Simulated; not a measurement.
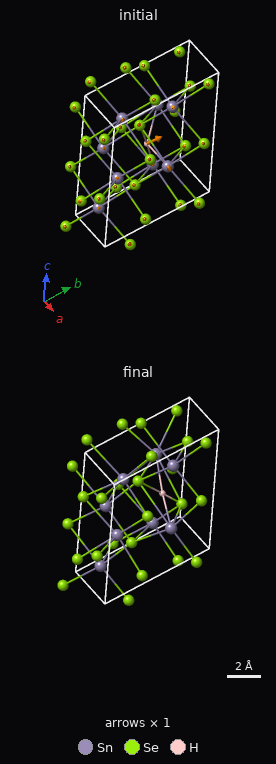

The structure of a defect cell of composition Sn₈HSe₈ (cell charge +1) before (top) and after (bottom) a relaxation, at one scale. The orange arrows give the displacements, at their true length.

A ball-and-stick model of the cell of the calculation (origin shifted), seen slightly off an axis.

It is an interstitial H in Cmcm SnSe. The run was meant to prepare an end point of a later path (interstitial hop) calculation, from a guessed geometry; whether the relaxed structure still is that end point isn't judged here.

Method: DFT LDA, scalar-relativistic, plane waves, PAW. Set-up: plane-wave cutoff 420 eV; k-point mesh 2 × 2 × 2; occupations gaussian; smearing width 0.05 eV; no spin polarisation; atoms relaxed in a fixed cell; force threshold 0.03 eV/Å; at most 60 steps.

**What changed between the two?**

The energy falls by 1.404 eV per cell of the calculation in 17 accepted moves (18 points after the start). Largest force component: 0.67 eV/Å at the start, 0.017 eV/Å at the end. The line search rejected the trial step at point 17 of the run, counted from 0. The atom that moves furthest is the H atom (1.14 Å along [2 3 1]). Largest moves by element: H 1.14 Å, Sn 0.48 Å, Se 0.24 Å. The cell stays as it was. Some distances before and after: H–Se 2.379 → 1.541 Å, H–Sn 2.639 → 3.218 Å, Se–Sn 3.767 → 3.277 Å, Se–Sn 3.063 → 3.538 Å. Bond angles that change, for instance: Se–Sn–Se 89.4° → 103.1°, Se–Sn–Se 89.6° → 101.7°, Sn–Se–Sn 89.4° → 101.3°. The run took 70 s on 4 threads of Intel(R) Xeon(R) Platinum 8488C (Sapphire Rapids) (shared host), peak memory 1.6 GiB.

Limits of the set-up: the periodic images lie only 7.6 Å apart, so the values are limited by the cell's size; the cell is charged, on a uniform background, and energies carry no finite-size correction.
